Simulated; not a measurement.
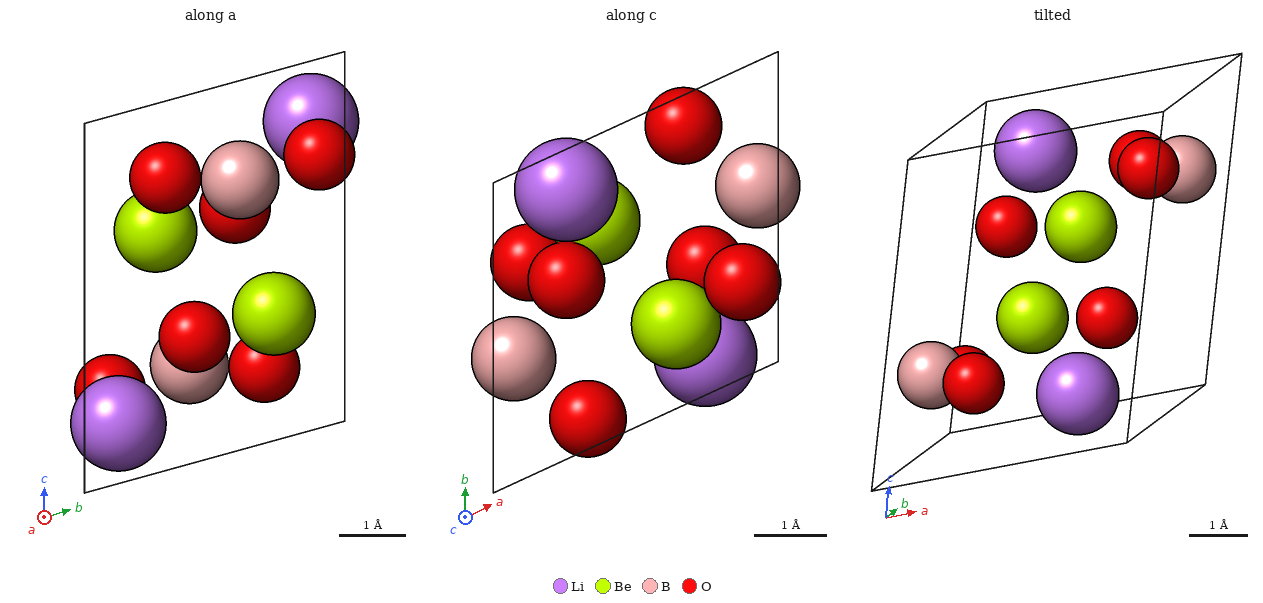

View along the a axis, along the c axis and slightly off an axis, drawn as a spheres-only model. One conventional unit cell is framed, with atoms on its boundary repeated.

The lattice constants are a = 4.626 Å, b = 4.686 Å, c = 5.894 Å, α = 68.22°, β = 72.01°, γ = 61.02°.

Question: What ratio of elements does the structure have?

Answer: LiBeBO₃. The cell holds 2 Li, 2 Be, 2 B, 6 O, counting shared atoms by their share.

Question: Which of the 230 space groups is it?

Answer: P-1 (No. 2).

The initial geometry was a measured structure from the Crystallography Open Database. The atoms were relaxed in a fixed cell with the program, DFT, PBE, plane-wave PAW, scalar-relativistic.

The run behind this (12 atoms in its input) took 74 s of wall time on one thread of Intel Xeon Platinum 8259CL (Skylake/Cascade Lake). The host was shared, and the program was a development build.
